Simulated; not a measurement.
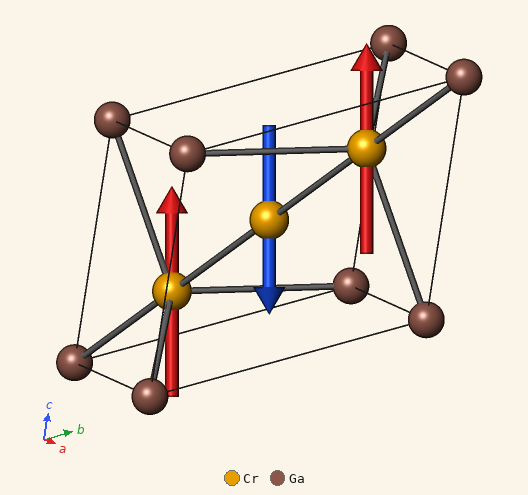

Structure drawing (ball-and-stick), viewed slightly off an axis. Lines trace the edges of the simulation cell. Arrows are the site magnetic moments above 0.25 μB; longer means larger, and red and blue are up and down (without spin-orbit coupling the axis itself is arbitrary).

This is the state reached for Cr3Ga. Level of theory and settings: DFT PBE, scalar-relativistic, plane waves, PAW, a 420 eV plane-wave basis, a 12×12×12 k-point mesh, Gaussian smearing of 0.1 eV, collinear spins.

Question: Describe the spin arrangement.

Answer: Ferrimagnetic (within this cell). Site moments: 2 Cr +2.1 μB and 1 Cr −1.6 μB. The net spin moment of the whole cell is 2.9 μB, including what lies between the atoms and on sites without an arrow.

Origin of the cell: a structure listed in the Materials Project, with elements exchanged, so it need not be a known form of the compound. It was relaxed with DFT PBE, scalar-relativistic, plane waves, PAW.

Cost: the PBE cell relaxation behind this (4 atoms in its input) needed 2.1 min of wall time on one thread of Arm Neoverse N1, with a peak memory of 0.52 GiB. The host was shared, so the time is rough. The program was a development build.
